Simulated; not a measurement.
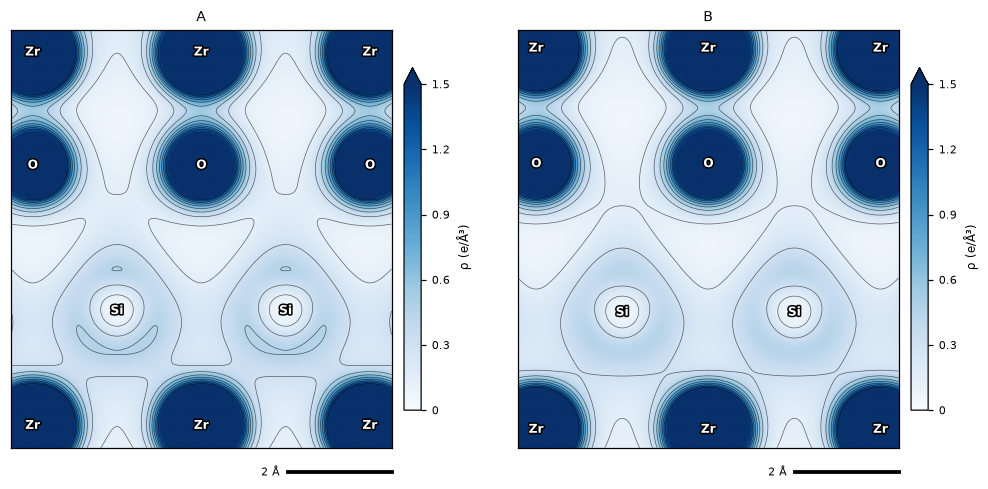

ZrSiO. The valence pseudo-density of two cells that differ in size, on the (010) plane of each (indices in the axes of the calculation cell), at one length scale and on one colour scale: B has 13.5 Å³ an atom and A 12.7.

Method: Kohn-Sham DFT of a periodic cell, PBE, built-in PAW.

The density is the valence pseudo-density of a PAW calculation; it isn't the true density close to the nuclei.

The larger cell:

```cif
data_structure
_symmetry_space_group_name_H-M 'P 1'
_symmetry_Int_Tables_number 1
_cell_length_a 3.3200
_cell_length_b 3.3200
_cell_length_c 7.3518
_cell_angle_alpha 90.000
_cell_angle_beta 90.000
_cell_angle_gamma 90.000
_cell_volume 81.03
loop_
_atom_site_label
_atom_site_type_symbol
_atom_site_fract_x
_atom_site_fract_y
_atom_site_fract_z
_atom_site_occupancy
Zr1 Zr 0.50000 0.00000 0.30841 1
Zr2 Zr 0.00000 0.50000 0.69159 1
Si1 Si 0.00000 0.00000 0.00000 1
Si2 Si 0.50000 0.50000 0.00000 1
O1 O 0.50000 0.00000 0.61129 1
O2 O 0.00000 0.50000 0.38871 1
```

The smaller cell: a = 3.252 Å, b = 3.252 Å, c = 7.202 Å, α = 90.00°, β = 90.00°, γ = 90.00°.

What does the compression do to the bonding and the properties?

Answer. From the larger cell to the smaller, the shortest Zr–Si contact goes from 2.81 to 2.75 Å, and the density at its midpoint from 0.3 to 0.32 e/Å³; Zr–O goes from 2.23 to 2.18 Å, and the density at its midpoint from 0.5 to 0.55 e/Å³; the pressure goes from −1.6 to 11 GPa.

Of two timed runs behind this (PBE single point; inputs of 6 atoms), the shorter took 7.5 s of wall time and the longer 8.2 s, on 2 threads of Arm Neoverse N1. Launch command: `dft run input.yaml --threads 2 --pin off --max-ram 5120MiB --backend cpu --events-out ev --progress --plain --runs-dir out`. The hosts were shared, so the times are rough. The program was a development build.
